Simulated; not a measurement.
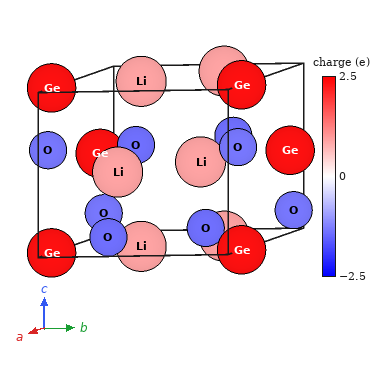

We look at a spheres-only model of the crystal slightly off an axis. The frame is the simulation cell; atoms at its boundary are shown with their periodic copies. The atoms of this Li2GeO3 cell are coloured by their Bader charge.

Calculation details: DFT, PAW plane waves, PBEsol; E_cut = 420 eV, a 6×6×6 grid in reciprocal space, Gaussian smearing of 0.19 eV, no spin polarisation.

Question: Summarise the charge transfer.

Answer: Most positive: Ge; most negative: O. Charges: about Li +0.9 e; Ge +2.3 e; O -1.4 to -1.3 e.

What is drawn is a structure as deposited in the Crystallography Open Database, scaled to 97.2 % of the listed volume; it hasn't been relaxed. It went into a calculation with the program.

At this level of theory the cell isn't at rest (compressed, at 6 GPa and force components up to 0.8 eV/Å), so its distances can differ from those at equilibrium, the more so the softer the solid.

Cost: the run behind this (12 atoms in its input) needed 2.9 min of wall time on one thread of Intel Xeon Platinum 8559C (Emerald Rapids). The host was shared, so the time is rough. The program was a development build.
